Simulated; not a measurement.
Band-structure calculation, with input and output: Ca3SnO

System: Ca3SnO (5 atoms in the cell).
Method: DFT LDA, scalar-relativistic, plane waves, PAW, no spin polarisation.

The structure derives from an entry of the Crystallography Open Database. Figures and captions count atoms from 1; the log counts them from 0 in places.

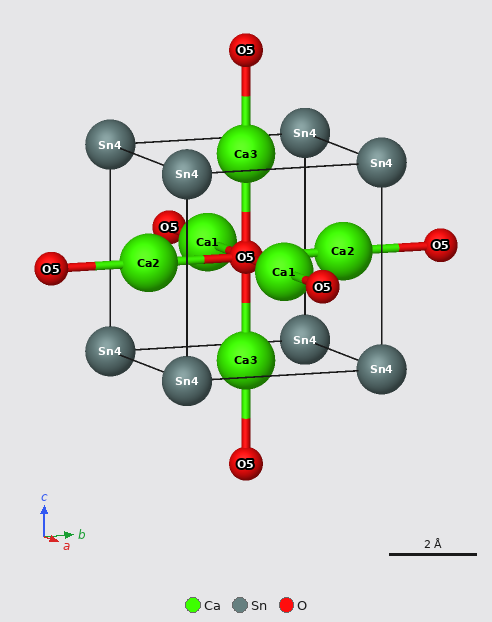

The input geometry (ball-and-stick view of the cell of the calculation, seen slightly off an axis; bonded neighbours outside the cell are drawn too; atoms are numbered from 1 in the order of the input).

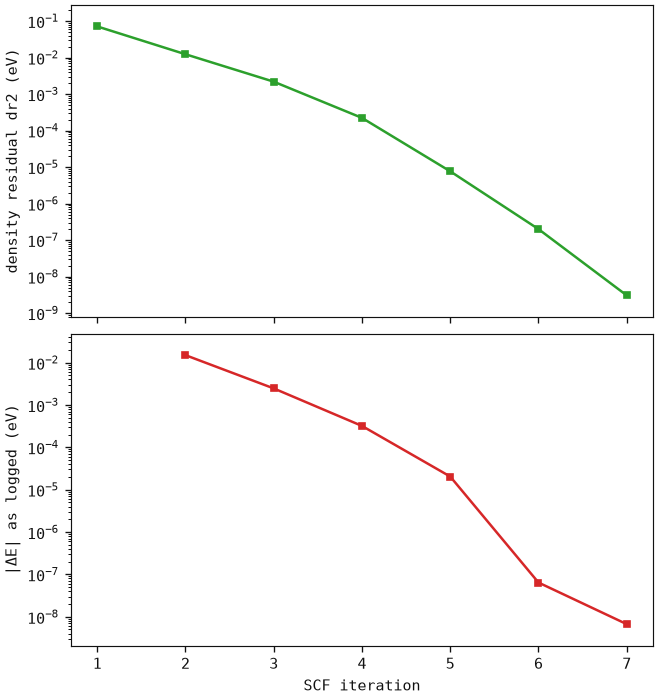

Convergence of the self-consistent field: density residual dr2 and size of the energy change against the SCF iteration. The residual falls at every step.

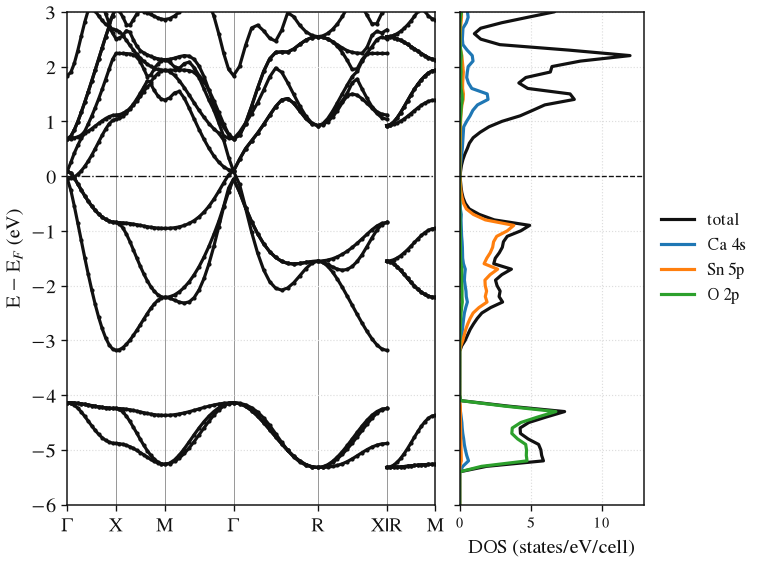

Band structure along Γ–X–M–Γ–R–X|R–M and density of states (projected on Löwdin-orthogonalised atomic shells), with energies from the Fermi level. Few states lie at the Fermi level: a semimetal, or a gap closed by the functional.

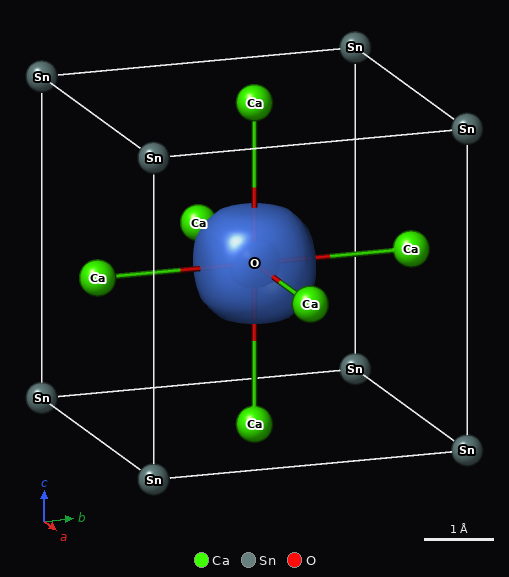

Isosurface of the electron localisation function at 0.7 (blue), seen slightly off an axis. Only the valence region is drawn (cores and ρ < 0.01 e/Å³ removed). Sticks mark near contacts. The outline is the cell set on symmetry axes. Profiles from the grid: Ca–O (2.42 Å): the ELF is about 0.10 at the midpoint; no shared pair; the contact is polar. In a PAW calculation such maps are meaningful between the atoms, not at the nuclei.

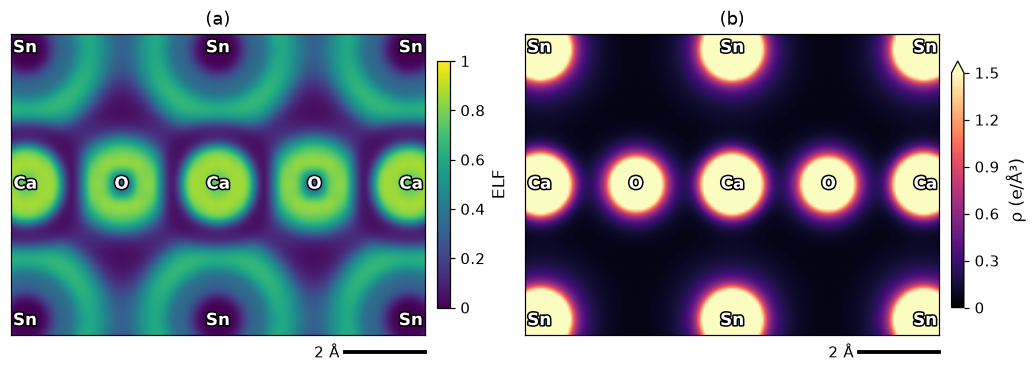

(a) electron localisation function; (b) valence pseudo-density on the (101) plane of the conventional cell. Atoms in the plane: Ca, Sn and O. Ca–O (2.42 Å): ρ is about 0.25 e/Å³ halfway; the ELF is about 0.10 at the midpoint; a polar contact without a shared pair, in a metal. Ca–Sn (3.43 Å): the density is about 0.13 e/Å³ at the midpoint, with its minimum of 0.11 e/Å³ about 1.5 Å from Ca; the ELF peaks at about 0.60 in the valence shell of Sn, 1.5 Å from its nucleus, and drops to about 0.10 between the two atoms (a largely ionic contact). Away from the nuclei the density in this plane falls to 0.05 e/Å³ at its lowest. The strong features right at Ca lie inside the PAW spheres (semicore, d or f shells) and say nothing about bonding.

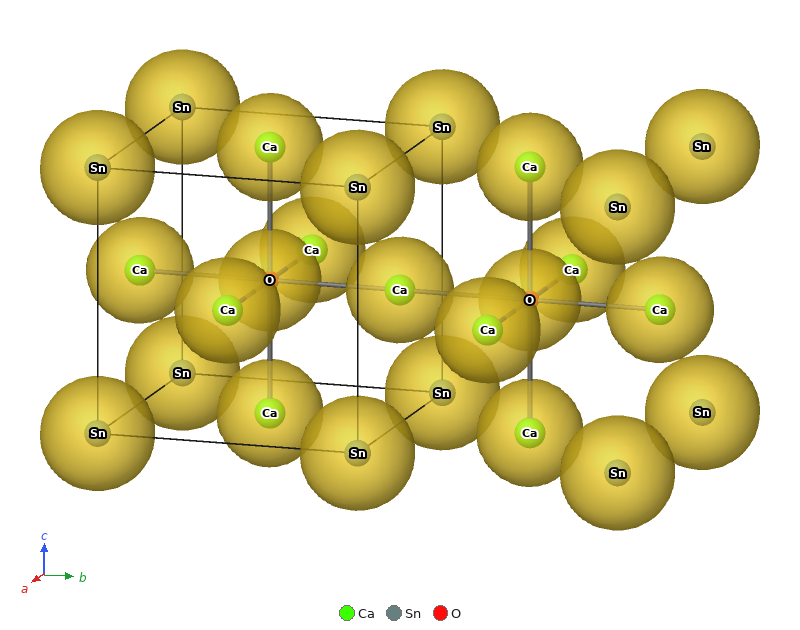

Isosurface of the valence pseudo-density at 0.5 e/Å³ (yellow), seen slightly off an axis. Sticks mark near contacts. The outline is the cell set on symmetry axes. At this value the density breaks into separate islands; it holds about 75 % of the electrons treated as valence (semicore included). It is pinched off along the Ca–O (2.42 Å) and Ca–Sn (3.43 Å) contacts. On the grid the lowest density along these lines, outside the cores, is 0.25 e/Å³ (Ca–O, 2.42 Å) and 0.11 e/Å³ (Ca–Sn, 3.43 Å).

These pictures come from the run below.

Input
```yaml
crystal:
  lattice:
    - [4.8437399714, 0.0, 0.0]
    - [0.0, 4.8437399714, 0.0]
    - [0.0, 0.0, 4.8437399714]
  atoms:
    - { symbol: Ca, position: [0.0, 0.5, 0.5] }
    - { symbol: Ca, position: [0.5, 0.0, 0.5] }
    - { symbol: Ca, position: [0.5, 0.5, 0.0] }
    - { symbol: Sn, position: [0.0, 0.0, 0.0] }
    - { symbol: O, position: [0.5, 0.5, 0.5] }
basis:
  ecutwfc: 420
kpoints:
  mp_grid: { grid: [8, 8, 8] }
  band_path:
    path:
      - [[0.0, 0.0, 0.0], [0.0, 0.5, 0.0], [0.5, 0.5, 0.0], [0.0, 0.0, 0.0], [0.5, 0.5, 0.5], [0.0, 0.5, 0.0]]
      - [[0.5, 0.5, 0.5], [0.5, 0.5, 0.0]]
    npoints: 14
hamiltonian:
  xc: lda
scf:
  occupations: { method: gaussian, width: 0.1 }
  n_extra_bands: 12
output:
  forces: true
  stress: true
  eigenvalues: true
  populations: true
  dos: { projected: true, de: 0.02, nscf_kmesh: { grid: [12, 12, 12] } }
  bader: true
  write_density: true
  write_potential: true
  elf: true
  volumetric_format: npy
```

Run as:
```bash
dft run input.yaml --threads 2 --pin off --max-ram 5120MiB --backend cpu --events-out ev --progress --plain --runs-dir out
```

Log
```
scf.n_extra_bands = 12 over 25 filled bands (N_el = 50.0): the run solves 37 bands
Engine: dft, aarch64-unknown-linux-gnu
Pseudopotentials: kind: paw
Pseudopotential: Ca, paw, valence charge 10, recommended cutoff 420 eV (normal), Ca.paw
Pseudopotential: Sn, paw, valence charge 14, recommended cutoff 420 eV (normal), Sn.paw
Pseudopotential: O, paw, valence charge 6, recommended cutoff 420 eV (normal), O.paw
Functional definition: SPW92
  exchange = slater_x
  correlation = pw_c
Crystal: 5 atoms, lattice volume = 113.643 Å³
Basis set: ecut = 420 eV, 2205 PW (Γ)
Bands: 37, of which v1, the nominal top of the filled ones, is band 25 counted from 1 (24 counted from 0)
Symmetry: 48 space group operations
Space group: Pm-3m (ITA 221), of the structure as read, at distance tolerance 4.8e-5 Å
k-points: 35 of 512
Non-local potential: Ca, projectors of the file, l = 0: 3, l = 1: 2, l = 2: 2
Non-local potential: Sn, projectors of the file, l = 0: 2, l = 1: 2, l = 2: 2, l = 3: 2
Non-local potential: O, projectors of the file, l = 0: 2, l = 1: 2, l = 2: 1
PAW form: soft (Blöchl's): semilocal exchange-correlation on the pseudo side does not see the compensation charge
PAW frozen core: Ca, regenerated for the run's functional, and the local potential with it (the file was generated under x = pbe(κ = 0.804, μ = 0.2195149727645171), c = pbe(β = 0.06672455060314922))
PAW frozen core: Sn, regenerated for the run's functional, and the local potential with it (the file was generated under x = pbe(κ = 0.804, μ = 0.2195149727645171), c = pbe(β = 0.06672455060314922))
PAW frozen core: O, regenerated for the run's functional, and the local potential with it (the file was generated under x = pbe(κ = 0.804, μ = 0.2195149727645171), c = pbe(β = 0.06672455060314922))
PAW one-centre angular grid: Ca, 110 points (default); XC on 64 Gauss nodes
PAW one-centre angular grid: Sn, 590 points (default); XC on 64 Gauss nodes
PAW one-centre angular grid: O, 110 points (default); XC on 64 Gauss nodes
Initial density: superposition of atomic densities (neutral atoms: chi_scale 0, normalization atom), corrected by the library's trained network
Initial wavefunctions: pseudopotential atomic-orbital guess
Functional: x = slater, c = lda
SCF iter   1: F=—  HF=-11758.870063 eV  |F-HF|=—  |Δ(HF+E_count)|=         —  Δρ=8.75e-3  dr2=7.12e-2  ethr=1.77e-3  ⟨swp⟩=9.7  Hψ=7345  notcnv=0  defer=1
preconditioner: auto → Resta (q_TF=auto, 2.379 Å⁻¹)  ε∞=2.5  [insulator: Δε(μ)=0.114 eV  Ē_g=18.651 eV  σ=0.100 eV  W_gap=0.58  n_scr=26 (ndim 8)  ℏωp=23.1 eV  f_vac=0.000  D(μ)=0.16/eV (n_scr^D=0)  ε∞_Penn≈2.5]
SCF iter   2: F=—  HF=-11758.855015 eV  |F-HF|=—  |Δ(HF+E_count)|=   1.50e-2  Δρ=4.32e-3  dr2=1.23e-2  ethr=1.42e-4  ⟨swp⟩=2.0  Hψ=2002  notcnv=0  defer=74
SCF iter   3: F=—  HF=-11758.852558 eV  |F-HF|=—  |Δ(HF+E_count)|=   2.46e-3  Δρ=1.80e-3  dr2=2.18e-3  ethr=2.46e-5  ⟨swp⟩=2.0  Hψ=1276  notcnv=0  defer=74
SCF iter   4: F=—  HF=-11758.852239 eV  |F-HF|=—  |Δ(HF+E_count)|=   3.20e-4  Δρ=6.20e-4  dr2=2.22e-4  ethr=4.36e-6  ⟨swp⟩=2.0  Hψ=1168  notcnv=0  defer=74
SCF iter   5: F=—  HF=-11758.852218 eV  |F-HF|=—  |Δ(HF+E_count)|=   2.04e-5  Δρ=9.87e-5  dr2=7.63e-6  ethr=4.45e-7  ⟨swp⟩=1.2  Hψ=1204  notcnv=0  defer=74
SCF iter   6: F=—  HF=-11758.852218 eV  |F-HF|=—  |Δ(HF+E_count)|=   6.41e-8  Δρ=1.30e-5  dr2=1.99e-7  ethr=1.53e-8  ⟨swp⟩=2.5  Hψ=1646  notcnv=0  defer=74
SCF iter   7: F=-11758.852218 eV  HF=-11758.852218 eV  |F-HF|=6.29e-10  |Δ(HF+E_count)|=   6.68e-9  Δρ=2.08e-6  dr2=3.04e-9  ethr=2.00e-10  ⟨swp⟩=14.2  Hψ=8840  notcnv=0
SCF 1 converged in 7 iterations: F = -11758.852218 eV  dr2 = 3.04e-9
  greatest PAW one-centre occupation: 0.996 electrons in one spin orbital (limit 2), on the Ca atom at site 0 (counted from 0), in its partial waves of l = 0
NSCF: frozen V_eff on 86 k-points
NSCF: frozen V_eff on 84 k-points
SCF converged after 7 iterations
Free energy (F): -11758.852218 eV
Harris-Foulkes:  -11758.852218 eV  (|F-HF|=6.29e-10)
Internal energy: -11758.851422 eV  (E = F + TS)
E sigma→0 (E₀):  -11758.851820 eV
Entropy (-TS):   -0.000796 eV (-0.159 meV/atom)
Fermi energy:    8.964533 eV
--- Per-component energies (eV) ---
  E_band       = -490.010009
  E_kinetic    = 1197.284212
  E_local      = -3361.306892  (includes V_loc(G=0)·N_el)
  E_nonlocal   = 223.028841
  E_hartree    = 1374.029823
  E_xc         = -858.678274
  E_vxc        = -704.068297  (∫ρ·V_xc dr)
  E_paw        = -6592.474595  (= ΣΔE_a)
  E_vpaw       = -593.009258  (= ΣTr[D̂ρ^β])
  E_aug_tail   = 0.002441  (compensation charges beyond the density's cutoff)
  E_ewald      = -3742.108295
  E_core_change = 1.371317  (= ΣΔE_core)
  E_smearing   = -0.000796  (= −TS)
  E_closure    = -0.000000  (closes the sum)
  Σ components = -11758.852218   (vs F -11758.852218, Δ=0.00e0)
--- Forces (eV/Å), atoms counted from 1 ---
  atom   1  Ca     0.00000000     0.00000000     0.00000000
  atom   2  Ca    -0.00000000    -0.00000000     0.00000000
  atom   3  Ca     0.00000000    -0.00000000     0.00000000
  atom   4  Sn    -0.00000000    -0.00000000    -0.00000000
  atom   5  O      0.00000000    -0.00000000    -0.00000000
  max |Σ_I F_I| component: 5.80e-29 eV/Å
--- Stress (GPa, compression-positive) ---
       -4.815562       0.000000       0.000000
        0.000000      -4.815562      -0.000000
        0.000000       0.000000      -4.815562
  P = ⅓ Tr σ = -4.8156 GPa (-48.156 kbar)
--- Band table (eV; the first three rows and the last of 35) ---
  k-point 0: bands = ["-32.0166", "-31.9295", "-31.9295", "-13.4736", "-13.4736", "-13.4736", "-13.2220", "-13.2220", "-13.2220", "-13.0948", "-13.0948", "-13.0948", "-11.4553", "-11.4553", "-11.4553", "-11.4480", "-11.4480", "-9.5365", "1.3591", "4.8265", "4.8265", "4.8265", "8.9109", "8.9109", "9.0553", "9.0553", "9.0553", "9.6457", "9.6457", "9.6457", "10.7994", "12.4592", "12.4592", "12.4592", "13.0402", "13.4659", "13.4659"]
  k-point 1: bands = ["-32.0136", "-31.9324", "-31.9295", "-13.4723", "-13.4657", "-13.4657", "-13.2252", "-13.2252", "-13.2239", "-13.1248", "-13.1008", "-13.1008", "-11.4553", "-11.4541", "-11.4541", "-11.4473", "-11.4470", "-9.4836", "1.4249", "4.6945", "4.8107", "4.8107", "7.9489", "8.7666", "8.7666", "9.0249", "9.5899", "9.6947", "10.0408", "10.0408", "11.3849", "12.3478", "12.5571", "12.5571", "13.0649", "13.4636", "13.5697"]
  k-point 2: bands = ["-32.0054", "-31.9403", "-31.9294", "-13.4668", "-13.4444", "-13.4444", "-13.2348", "-13.2348", "-13.2285", "-13.1970", "-13.1151", "-13.1151", "-11.4552", "-11.4510", "-11.4510", "-11.4458", "-11.4446", "-9.3574", "1.5966", "4.4051", "4.7733", "4.7733", "6.8907", "8.4186", "8.4186", "9.3434", "9.8282", "10.0567", "10.6977", "10.6977", "12.0711", "12.1396", "12.7686", "12.7686", "12.9954", "13.3575", "13.6944"]
  k-point 34: bands = ["-31.9573", "-31.9573", "-31.9573", "-14.0334", "-13.4221", "-13.4221", "-13.4221", "-13.1036", "-13.1036", "-13.1036", "-13.0809", "-13.0809", "-11.4565", "-11.4565", "-11.4565", "-11.4419", "-11.4419", "-8.6131", "2.2963", "3.6436", "3.6436", "3.6436", "7.4111", "7.4111", "7.4111", "9.8864", "9.8864", "9.8864", "11.5100", "11.5100", "11.5100", "12.5030", "12.9406", "12.9406", "13.8987", "14.1008", "14.1008"]
--- Löwdin populations: 5 sites ---
  site symbol       q [e]
     0     Ca      8.4890
     1     Ca      8.4890
     2     Ca      8.4890
     3     Sn     16.1515
     4      O      7.3312
  spilling = 0.021004 (of n_electrons = 50.000000)
--- Bader charges: 5 sites ---
  site symbol  charge [e]  shift [e]
     0     Ca      1.2535     0.0002
     1     Ca      1.2535     0.0002
     2     Ca      1.2535     0.0002
     3     Sn     -2.2473     0.0000
     4      O     -1.5133     0.0005
  estimated error of the sums over rays = 7.0e-4 e
```

File bader_charges.tsv
```
# site	symbol	x_ang	y_ang	z_ang	partial_charge_e	electrons	volume_ang3	relative_density_drop	shared_charge_e	partial_wave_shift_e
# quadrature_error_electrons = 7.0e-4
0	Ca	0.0000	2.4219	2.4219	1.25353	18.74647	15.43	-	1.25353	0.00017
1	Ca	2.4219	0.0000	2.4219	1.25353	18.74647	15.43	-	1.25353	0.00017
2	Ca	2.4219	2.4219	0.0000	1.25353	18.74647	15.43	-	1.25353	0.00017
3	Sn	0.0000	0.0000	0.0000	-2.24725	52.24725	51.02	-	-2.24725	0.00000
4	O	2.4219	2.4219	2.4219	-1.51334	9.51334	16.35	-	-1.51334	0.00052
```

File populations.tsv
```
# site	symbol	l	j	q
# orbitals = lowdin
# n_electrons = 50.000000
# spilling = 0.021004
0	Ca	0_3S	-	1.985553
0	Ca	0_4S	-	0.513172
0	Ca	1_3P	-	5.990321
1	Ca	0_3S	-	1.985553
1	Ca	0_4S	-	0.513172
1	Ca	1_3P	-	5.990321
2	Ca	0_3S	-	1.985553
2	Ca	0_4S	-	0.513172
2	Ca	1_3P	-	5.990321
3	Sn	0_5S	-	1.702378
3	Sn	1_5P	-	4.453761
3	Sn	2_4D	-	9.995315
4	O	0_2S	-	1.887416
4	O	1_2P	-	5.443783
```

Summary

| quantity | value |
| --- | --- |
| outcome | converged |
| space group (tolerance 0.01 Å) | Pm-3m (221) |
| electrons treated | 50 |
| free energy | −11758.8522 eV |
| Fermi energy | 8.965 eV |
| gap on the k-point mesh | none (metallic) |
| pressure | −4.82 GPa |
| largest force (length of the vector) | under 0.001 eV/Å |
| hardware | 2 threads of Arm Neoverse V2, 24 GiB of memory available, shared host |
| wall time | 26 s (CPU time 52 s) |
| peak memory | 0.47 GiB |
